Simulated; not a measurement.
**Run report: C$_{10}$F, single-point calculation (part 2 of 2)**

C$_{10}$F (slab, 11 atoms in the cell); DFT LDA, scalar-relativistic, plane waves, PAW, PAW set soft_1, spin-polarised; cutoff 420 eV, 8×7×1 k-mesh, Gaussian smearing of 0.05 eV, collinear spins. The structure derives from an entry of the Crystallography Open Database.

Geometry of the input (Å; fractional positions):
```
3.6008  0.0000  0.0000
-1.6597  3.8954  0.0000
0.0000  0.0000  21.7917
C  0.5002  0.3334  0.1836
C  0.4998  0.6666  0.1836
C  0.5002  0.8334  0.2396
C  0.4998  0.1666  0.2396
C  0.5001  0.3353  0.2957
C  0.4999  0.6647  0.2957
C  0.5001  0.8367  0.3520
C  0.4999  0.1633  0.3520
C  0.5004  0.3543  0.4034
C  0.4996  0.6457  0.4034
F  1.0004  0.3543  0.3897
```

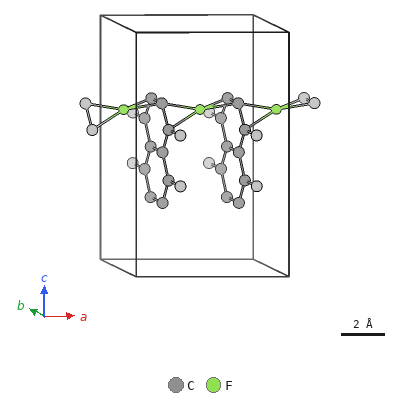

Figure 1. The structure (ball-and-stick view of the 2 × 1 repeat of the cell, with the vacuum cut short, seen slightly off an axis; neighbours outside the cell are drawn fainter). An atom can appear more than once, as a periodic image.

### Output, continued
```
SCF iter   1: F=—  HF=-3215.440581 eV  |F-HF|=—  |Δ(HF+E_count)|=         —  Δρ=4.18e-2 (↑4.18e-2 ↓4.15e-2)  dr2=1.65e1  dr2_m=8.20e-1  M=0.098 μB ∫|m|=0.269 μB  β_m=0.30  ethr=3.10e-3  p=-0.000 e·Å  D=-2.60e-7 V/Å  ΔV_dip=0.00 eV  dr2_dipole=2.33e-1  V_vac-E_F(+/−)=8.34/8.34 eV  ⟨swp⟩=8.8  Hψ=11600  notcnv=0  defer=52
efield: sawtooth ramp at fractional position 0.7735 (placed from the atoms, in the widest stretch of the axis that holds none; the zero of the levels goes with the place), width 0.0400; the density the first Hamiltonian is built on has a dipole p = -0.000 e·Å; the dipole correction subtracts the counter field D = -2.60e-7 V/Å, which shifts the + side's vacuum level by +0.00 eV against the − side's; the planar-averaged density in the ramp window peaks in size at 6.0e-7 e/Å³
preconditioner: auto → LDOS  [metal: Δε(μ)=0.013 eV  Ē_g=14.295 eV  σ=0.050 eV  W_gap=0.14  n_scr=46 (ndim 8)  ℏωp=14.3 eV  f_vac=0.627  D(μ)=1.98/eV (n_scr^D=6)]
spin=Collinear: LDOS preconditioning applied to the charge; magnetization (m = ρ↑ − ρ↓) channel mixes plain (no charge-response kernel on spin).
SCF iter   2: F=—  HF=-3211.252380 eV  |F-HF|=—  |Δ(HF+E_count)|=    4.19e0  Δρ=2.76e-2 (↑2.76e-2 ↓2.63e-2)  dr2=6.01e0  dr2_m=4.90e-1  M=0.090 μB ∫|m|=0.211 μB  β_m=0.30  ethr=3.10e-3  p=0.089 e·Å  D=5.27e-2 V/Å  ΔV_dip=-1.15 eV  dr2_dipole=1.84e-2  V_vac-E_F(+/−)=6.78/7.93 eV  ⟨swp⟩=2.2  Hψ=4110  notcnv=0  defer=349  κ⁻¹=1.0e0(r=1)
SCF iter   3: F=—  HF=-3209.069377 eV  |F-HF|=—  |Δ(HF+E_count)|=    2.18e0  Δρ=1.33e-2 (↑1.33e-2 ↓1.01e-2)  dr2=5.85e-1  dr2_m=2.87e-1  M=0.138 μB ∫|m|=0.184 μB  β_m=0.30  ethr=3.10e-3  p=0.179 e·Å  D=1.06e-1 V/Å  ΔV_dip=-2.31 eV  dr2_dipole=1.61e-1  V_vac-E_F(+/−)=4.96/7.27 eV  ⟨swp⟩=3.1  Hψ=3894  notcnv=0  defer=352  κ⁻¹=9.1e-3(r=2)
SCF iter   4: F=—  HF=-3209.055876 eV  |F-HF|=—  |Δ(HF+E_count)|=   1.35e-2  Δρ=9.50e-3 (↑9.50e-3 ↓7.92e-3)  dr2=2.29e-1  dr2_m=1.71e-1  M=0.091 μB ∫|m|=0.142 μB  β_m=0.30  ethr=1.24e-3  p=0.143 e·Å  D=8.48e-2 V/Å  ΔV_dip=-1.85 eV  dr2_dipole=5.62e-2  V_vac-E_F(+/−)=5.25/7.10 eV  ⟨swp⟩=2.1  Hψ=2687  notcnv=0  defer=364  κ⁻¹=6.3e-3(r=3)
SCF iter   5: F=—  HF=-3209.049137 eV  |F-HF|=—  |Δ(HF+E_count)|=   6.74e-3  Δρ=6.45e-3 (↑6.45e-3 ↓5.68e-3)  dr2=3.50e-2  dr2_m=1.00e-1  M=0.091 μB ∫|m|=0.127 μB  β_m=0.30  ethr=4.87e-4  p=0.122 e·Å  D=7.19e-2 V/Å  ΔV_dip=-1.57 eV  dr2_dipole=1.17e-2  V_vac-E_F(+/−)=5.24/6.81 eV  ⟨swp⟩=3.0  Hψ=3268  notcnv=0  defer=365  κ⁻¹=1.0e-3(r=4)
SCF iter   6: F=—  HF=-3209.060702 eV  |F-HF|=—  |Δ(HF+E_count)|=   1.16e-2  Δρ=4.80e-3 (↑4.80e-3 ↓4.46e-3)  dr2=2.20e-3  dr2_m=5.96e-2  M=0.077 μB ∫|m|=0.108 μB  β_m=0.30  ethr=7.45e-5  p=0.107 e·Å  D=6.34e-2 V/Å  ΔV_dip=-1.38 eV  dr2_dipole=1.19e-4  V_vac-E_F(+/−)=5.36/6.74 eV  ⟨swp⟩=2.0  Hψ=2349  notcnv=0  defer=366  κ⁻¹=8.7e-5(r=5)
SCF iter   7: F=—  HF=-3209.068365 eV  |F-HF|=—  |Δ(HF+E_count)|=   7.66e-3  Δρ=3.71e-3 (↑3.71e-3 ↓3.45e-3)  dr2=7.14e-4  dr2_m=3.58e-2  M=0.066 μB ∫|m|=0.092 μB  β_m=0.45  ethr=4.69e-6  p=0.107 e·Å  D=6.33e-2 V/Å  ΔV_dip=-1.38 eV  dr2_dipole=8.10e-5  V_vac-E_F(+/−)=5.36/6.74 eV  ⟨swp⟩=2.1  Hψ=2929  notcnv=0  defer=365
Mixer restart at iter 7: flushing history
spin-set hold released at iteration 7 (site moments contracting): the magnetisation degrees of freedom join the quasi-Newton model from the next iteration; the mixer history was flushed
SCF iter   8: F=—  HF=-3209.074162 eV  |F-HF|=—  |Δ(HF+E_count)|=   5.80e-3  Δρ=2.44e-3 (↑2.44e-3 ↓2.22e-3)  dr2=3.45e-4  dr2_m=1.52e-2  M=0.053 μB ∫|m|=0.075 μB  β_m=0.60  ethr=1.52e-6  p=0.106 e·Å  D=6.30e-2 V/Å  ΔV_dip=-1.37 eV  dr2_dipole=9.43e-6  V_vac-E_F(+/−)=5.36/6.74 eV  ⟨swp⟩=2.0  Hψ=3107  notcnv=0  defer=364
density mixer auto → msr1: a metal under ldos (density of states about μ 0.66 of a free-electron gas's, 46 screened modes)
SCF iter   9: F=—  HF=-3209.079555 eV  |F-HF|=—  |Δ(HF+E_count)|=   5.39e-3  Δρ=2.88e-4 (↑2.88e-4 ↓2.01e-4)  dr2=1.22e-4  dr2_m=1.56e-4  M=0.019 μB ∫|m|=0.029 μB  β_m=0.80  ethr=7.35e-7  p=0.105 e·Å  D=6.23e-2 V/Å  ΔV_dip=-1.36 eV  dr2_dipole=1.67e-5  V_vac-E_F(+/−)=5.37/6.73 eV  ⟨swp⟩=3.1  Hψ=3722  notcnv=0  defer=364
SCF iter  10: F=—  HF=-3209.080177 eV  |F-HF|=—  |Δ(HF+E_count)|=   6.22e-4  Δρ=7.10e-5 (↑5.93e-5 ↓7.10e-5)  dr2=9.10e-6  dr2_m=1.04e-5  M=0.004 μB ∫|m|=0.010 μB  β_m=0.90  ethr=2.60e-7  p=0.105 e·Å  D=6.21e-2 V/Å  ΔV_dip=-1.35 eV  dr2_dipole=8.36e-8  V_vac-E_F(+/−)=5.37/6.73 eV  ⟨swp⟩=2.1  Hψ=3395  notcnv=0  defer=364
SCF iter  11: F=—  HF=-3209.080289 eV  |F-HF|=—  |Δ(HF+E_count)|=   1.12e-4  Δρ=3.39e-5 (↑3.39e-5 ↓3.01e-5)  dr2=4.98e-6  dr2_m=2.07e-6  M=0.002 μB ∫|m|=0.007 μB  β_m=0.90  ethr=1.94e-8  p=0.105 e·Å  D=6.22e-2 V/Å  ΔV_dip=-1.35 eV  dr2_dipole=4.41e-8  V_vac-E_F(+/−)=5.37/6.73 eV  ⟨swp⟩=3.0  Hψ=4306  notcnv=0  defer=364
SCF iter  12: F=—  HF=-3209.080291 eV  |F-HF|=—  |Δ(HF+E_count)|=   1.62e-6  Δρ=1.66e-5 (↑1.50e-5 ↓1.66e-5)  dr2=8.26e-7  dr2_m=5.71e-7  M=0.001 μB ∫|m|=0.005 μB  β_m=0.95  ethr=1.06e-8  p=0.105 e·Å  D=6.21e-2 V/Å  ΔV_dip=-1.35 eV  dr2_dipole=2.08e-12  V_vac-E_F(+/−)=5.37/6.73 eV  ⟨swp⟩=2.0  Hψ=2859  notcnv=0  defer=364
SCF iter  13: F=—  HF=-3209.080292 eV  |F-HF|=—  |Δ(HF+E_count)|=   5.46e-7  Δρ=7.57e-6 (↑6.30e-6 ↓7.57e-6)  dr2=5.30e-8  dr2_m=1.23e-7  M=0.000 μB ∫|m|=0.004 μB  β_m=0.97  ethr=2.13e-10  p=0.105 e·Å  D=6.21e-2 V/Å  ΔV_dip=-1.35 eV  dr2_dipole=2.04e-10  V_vac-E_F(+/−)=5.37/6.73 eV  ⟨swp⟩=18.5  Hψ=15364  notcnv=0
SCF iter  14: F=—  HF=-3209.080292 eV  |F-HF|=—  |Δ(HF+E_count)|=   4.15e-7  Δρ=3.96e-6 (↑3.96e-6 ↓3.72e-6)  dr2=1.38e-8  dr2_m=3.88e-8  M=0.000 μB ∫|m|=0.003 μB  β_m=0.99  ethr=1.13e-10  p=0.105 e·Å  D=6.21e-2 V/Å  ΔV_dip=-1.35 eV  dr2_dipole=5.69e-10  V_vac-E_F(+/−)=5.37/6.73 eV  ⟨swp⟩=7.8  Hψ=7914  notcnv=0
SCF iter  15: F=—  HF=-3209.080292 eV  |F-HF|=—  |Δ(HF+E_count)|=   8.69e-8  Δρ=3.10e-6 (↑2.96e-6 ↓3.10e-6)  dr2=4.39e-9  dr2_m=2.49e-8  M=0.000 μB ∫|m|=0.002 μB  β_m=0.99  ethr=2.94e-11  p=0.105 e·Å  D=6.21e-2 V/Å  ΔV_dip=-1.35 eV  dr2_dipole=1.34e-10  V_vac-E_F(+/−)=5.37/6.73 eV  ⟨swp⟩=5.3  Hψ=7308  notcnv=0
SCF iter  16: F=—  HF=-3209.080292 eV  |F-HF|=—  |Δ(HF+E_count)|=   1.18e-7  Δρ=2.11e-6 (↑2.11e-6 ↓2.01e-6)  dr2=4.25e-9  dr2_m=1.10e-8  M=0.000 μB ∫|m|=0.002 μB  β_m=1.00  ethr=9.34e-12  p=0.105 e·Å  D=6.21e-2 V/Å  ΔV_dip=-1.35 eV  dr2_dipole=2.96e-12  V_vac-E_F(+/−)=5.37/6.73 eV  ⟨swp⟩=6.7  Hψ=7732  notcnv=0
SCF iter  17: F=—  HF=-3209.080292 eV  |F-HF|=—  |Δ(HF+E_count)|=   4.53e-8  Δρ=1.51e-6 (↑1.37e-6 ↓1.51e-6)  dr2=2.70e-9  dr2_m=5.23e-9  M=0.000 μB ∫|m|=0.001 μB  β_m=1.00  ethr=9.05e-12  p=0.105 e·Å  D=6.21e-2 V/Å  ΔV_dip=-1.35 eV  dr2_dipole=1.84e-11  V_vac-E_F(+/−)=5.37/6.73 eV  ⟨swp⟩=5.0  Hψ=7040  notcnv=0
SCF iter  18: F=—  HF=-3209.080292 eV  |F-HF|=—  |Δ(HF+E_count)|=   3.57e-8  Δρ=6.29e-7 (↑6.29e-7 ↓5.50e-7)  dr2=1.08e-9  dr2_m=7.21e-10  M=0.000 μB ∫|m|=0.000 μB  β_m=1.00  ethr=5.73e-12  p=0.105 e·Å  D=6.21e-2 V/Å  ΔV_dip=-1.35 eV  dr2_dipole=2.43e-12  V_vac-E_F(+/−)=5.37/6.73 eV  ⟨swp⟩=5.6  Hψ=7395  notcnv=0
SCF iter  19: F=—  HF=-3209.080292 eV  |F-HF|=—  |Δ(HF+E_count)|=   2.13e-9  Δρ=2.76e-7 (↑2.49e-7 ↓2.76e-7)  dr2=3.99e-10  dr2_m=1.11e-10  M=0.000 μB ∫|m|=0.000 μB  β_m=0.95  ethr=2.29e-12  p=0.105 e·Å  D=6.21e-2 V/Å  ΔV_dip=-1.35 eV  dr2_dipole=1.69e-11  V_vac-E_F(+/−)=5.37/6.73 eV  ⟨swp⟩=4.0  Hψ=5897  notcnv=0
SCF iter  20: F=-3209.080292 eV  HF=-3209.080292 eV  |F-HF|=4.41e-11  |Δ(HF+E_count)|=  1.56e-10  Δρ=7.99e-8 (↑7.99e-8 ↓7.83e-8)  dr2=4.51e-11  dr2_m=8.93e-12  M=0.000 μB ∫|m|=0.000 μB  ethr=1.00e-12  p=0.105 e·Å  D=6.21e-2 V/Å  ΔV_dip=-1.35 eV  dr2_dipole=3.84e-13  V_vac-E_F(+/−)=5.37/6.73 eV  ⟨swp⟩=3.8  Hψ=4450  notcnv=0
SCF 1 converged in 20 iterations: F = -3209.080292 eV  dr2 = 4.51e-11
  greatest PAW one-centre occupation: 0.947 electrons in one spin orbital (limit 2), on the F atom at site 10 (counted from 0), in its partial waves of l = 0
WARN: the starting moments were not kept: the SCF closed with an absolute magnetisation of 8.8e-6 μB, where they sum to 1 μB in size (1 site). That is at most 0.1 of that sum. Measured as dr2_m measures the in/out step, that magnetisation stands 1.9e-11 eV from none, at or under the dr2_threshold of 1.0e-7 eV: it is no larger than a step whose dr2_m would equal this threshold. The system may hold no moment; this SCF shows only that its start led to no more than that. To try another start: raise the starting moments (crystal.atoms[].spin, magnetization.per_species, magnetization.initial_magnetization, or on a non-collinear deck that types none of these the spinor_matrix: blocks that start its atoms; where the total moment is fixed, keep their sum and leave initial_magnetization as it is; typed ones take the place of any that the run laid by itself, positive ones on a crystal's lanthanoids without a Hubbard term where scf.initial_density.shell_occupations: [] is typed) or, if the notice of its spin-set hold's release reads "site moments contracting" or "site moments show no strong build", lengthen the hold (scf.mixing.spin_hold: { on: { confirm: 4 } }). Each may lead to a state that holds a moment. A second SCF, from the converged charge density, with the starting moments and any scf.initial_density.shell_occupations laid on it anew, would have followed, and was not run: the deck does not ask for one (magnetization.retry_lost_moments is false, the default). To let it run, set magnetization.retry_lost_moments: true and run the deck again, where that key's refused combinations let it; where memory then withholds it, that run's warning says so.
SCF converged after 20 iterations
Magnetization: 0.0000 μB (23.5000 up, 23.5000 down)
Absolute magnetization: 0.0000 μB (∫|ρ↑−ρ↓|, with the PAW one-centre terms)
Spin contamination: 0.0000 ħ² per cell (⟨S²⟩ above its minimum at these occupations)
Per-site moments (μB) at R_I (Å): [(1.6294386368087756e-6, 0.5822067935473129), (4.1190508981672623e-7, 0.5822067935473129), (2.151467515242345e-7, 0.5822067935473129), (8.535432324817821e-8, 0.5822067935473129), (7.461732173720365e-8, 0.5754287551997156), (-1.1199778405188067e-7, 0.5754287551997156), (9.654266990166842e-9, 0.5701450189425702), (-1.766987658645266e-8, 0.5701450189425703), (-2.396167006371889e-8, 0.509281623914183), (2.4477477741987254e-7, 0.509281623914183), (3.360106995959195e-7, 0.7268407290243311)]
Free energy (F): -3209.080292 eV
Harris-Foulkes:  -3209.080292 eV  (|F-HF|=4.41e-11)
Internal energy: -3209.076728 eV  (E = F + TS)
E sigma→0 (E₀):  -3209.078510 eV
Entropy (-TS):   -0.003564 eV (-0.324 meV/atom)
Fermi energy:    -2.211195 eV
Dipole field:    D = 0.062143 V/Å  (p = 0.104970 e·Å, saw-weighted, corrected)
Work function:   Φ+ = 5.3721 eV   Φ− = 6.7263 eV
Levels:          The Fermi level and band energies are counted from a zero that moves with the ramp; work functions are not
--- Per-component energies (eV) ---
  E_band       = -515.862178
  E_kinetic    = 1076.354562
  E_local      = -28743.274508  (includes V_loc(G=0)·N_el)
  E_nonlocal   = 338.984734
  E_hartree    = 13819.022019
  E_xc         = -535.093206
  E_vxc        = -665.662444  (∫ρ·V_xc dr)
  E_paw        = -1117.199558  (= ΣΔE_a)
  E_vpaw       = -159.330435  (= ΣTr[D̂ρ^β])
  E_aug_tail   = 0.000823  (compensation charges beyond the density's cutoff)
  E_efield     = 0.003262  (sawtooth field / dipole correction)
  E_vefield    = -0.979204  (∫n·V_field dr)
  E_ewald      = 11951.383567
  E_core_change = 0.741576  (= ΣΔE_core)
  E_smearing   = -0.003564  (= −TS)
  E_closure    = 0.000000  (closes the sum)
  Σ components = -3209.080292   (vs F -3209.080292, Δ=0.00e0)
--- Forces (eV/Å), atoms counted from 1 ---
  atom   1  C     -2.67751140     6.20304061     1.27711114
  atom   2  C      2.72149023    -6.25839780     1.23674453
  atom   3  C     -0.09352108     0.15492225    -1.11348629
  atom   4  C      0.08642427    -0.17693087    -1.12880017
  atom   5  C     -0.11033310    -0.32526929    -0.21573439
  atom   6  C      0.08681974     0.22899550    -0.08411533
  atom   7  C      0.22100600     0.60046841    -0.68151126
  atom   8  C     -0.68069841    -1.56786814    -1.87712027
  atom   9  C      1.97684692    -2.74667933     0.64937825
  atom  10  C     -0.31954180     3.89613397     0.12565169
  atom  11  F     -1.21099008    -0.00835147     1.81179773
  max |Σ_I F_I| component: 8.44e-5 eV/Å
--- Band table (eV; the first three rows and the last of 58) ---
  k-point 0 ↑: bands = ["-27.5862", "-20.7270", "-18.8382", "-16.9166", "-15.8022", "-15.3339", "-14.2403", "-13.9889", "-12.3215", "-11.5218", "-11.0184", "-10.8292", "-9.0211", "-8.6301", "-8.2892", "-7.4033", "-7.1031", "-6.7524", "-4.6706", "-4.2705", "-3.6947", "-3.5251", "-1.9703", "-1.7085", "-0.9923", "-0.5280", "-0.2688", "0.0387", "2.2817", "2.7343", "3.4949", "3.8740", "4.1298", "5.1164", "5.3136"]
  k-point 1 ↑: bands = ["-27.5738", "-20.6253", "-18.7727", "-17.2704", "-16.2731", "-15.3542", "-14.3222", "-13.0849", "-12.5634", "-11.6628", "-10.9414", "-10.2378", "-9.1315", "-8.5489", "-8.2774", "-7.3732", "-7.0489", "-6.8054", "-4.7426", "-4.3199", "-4.0796", "-3.6589", "-2.6607", "-1.4056", "-1.0638", "-0.5524", "0.1849", "0.3375", "2.2226", "2.9369", "3.7365", "4.0767", "4.3230", "4.9959", "5.4404"]
  k-point 2 ↑: bands = ["-27.5457", "-20.3262", "-18.6337", "-18.0659", "-16.6460", "-15.8625", "-13.8535", "-13.0761", "-12.0411", "-11.6055", "-10.1976", "-9.7899", "-9.2687", "-8.3192", "-8.0824", "-7.5641", "-7.0872", "-6.8074", "-5.2172", "-4.7343", "-4.4098", "-3.5507", "-3.3456", "-1.8985", "-1.2293", "-0.8182", "0.8076", "1.7306", "2.1932", "3.5234", "4.3012", "4.6603", "4.6768", "4.9090", "6.0086"]
  k-point 28 ↓: bands = ["-27.2817", "-20.5522", "-19.1004", "-18.2619", "-17.1719", "-15.7612", "-13.6444", "-12.6303", "-11.1220", "-10.5149", "-10.0792", "-9.3419", "-8.9882", "-8.5268", "-8.2438", "-7.5972", "-7.3447", "-6.7489", "-6.4250", "-5.4834", "-5.0571", "-4.4146", "-3.3331", "-3.1106", "-2.1607", "-1.4069", "0.7197", "1.9344", "3.0557", "4.0682", "5.5596", "5.8047", "6.4754", "6.7907", "6.9091"]
--- Löwdin populations: 11 sites ---
  site symbol       q [e]    m [muB]
     0      C      3.9708     0.0000
     1      C      3.9638     0.0000
     2      C      3.9473     0.0000
     3      C      3.9386    -0.0000
     4      C      4.0008     0.0000
     5      C      3.9786    -0.0000
     6      C      3.9643     0.0000
     7      C      3.8672    -0.0000
     8      C      3.7772    -0.0000
     9      C      3.8495     0.0000
    10      F      7.2508     0.0000
  spilling = 0.010448 (of n_electrons = 47.000000)
```

### File populations.tsv
```
# site	symbol	l	j	q_up	q_dn
# orbitals = lowdin
# n_electrons = 47.000000
# spilling = 0.010448
0	C	0_2S	-	0.527005	0.527004
0	C	1_2P	-	1.458396	1.458392
1	C	0_2S	-	0.528570	0.528570
1	C	1_2P	-	1.453340	1.453340
2	C	0_2S	-	0.446881	0.446881
2	C	1_2P	-	1.526744	1.526744
3	C	0_2S	-	0.447596	0.447596
3	C	1_2P	-	1.521685	1.521686
4	C	0_2S	-	0.446241	0.446241
4	C	1_2P	-	1.554160	1.554160
5	C	0_2S	-	0.448518	0.448518
5	C	1_2P	-	1.540801	1.540802
6	C	0_2S	-	0.437595	0.437595
6	C	1_2P	-	1.544534	1.544534
7	C	0_2S	-	0.442027	0.442027
7	C	1_2P	-	1.491574	1.491575
8	C	0_2S	-	0.485085	0.485085
8	C	1_2P	-	1.403534	1.403534
9	C	0_2S	-	0.485807	0.485807
9	C	1_2P	-	1.438964	1.438963
10	F	0_2S	-	0.981789	0.981789
10	F	1_2P	-	2.643636	2.643636
```

### Results in brief

| quantity | value |
| --- | --- |
| outcome | converged |
| electrons treated | 47 |
| free energy | −3209.0803 eV |
| work function, top face | 5.37 eV |
| work function, bottom face | 6.73 eV |
| Fermi energy | −2.211 eV |
| gap on the k-point mesh | none (metallic) |
| net moment of the cell | 0.00 μB |
| integrated absolute moment | 0.00 μB |
| work function (upper face) | 5.37 eV |
| largest force (length of the vector) | 6.936 eV/Å |
| hardware | 1 thread of Arm Neoverse N1, 98 GiB of memory available, shared host |
| wall time | 4 min |
| peak memory | 0.69 GiB |

### Notes

The program warns: the PAW datasets were made with another functional; some starting moments were not kept.
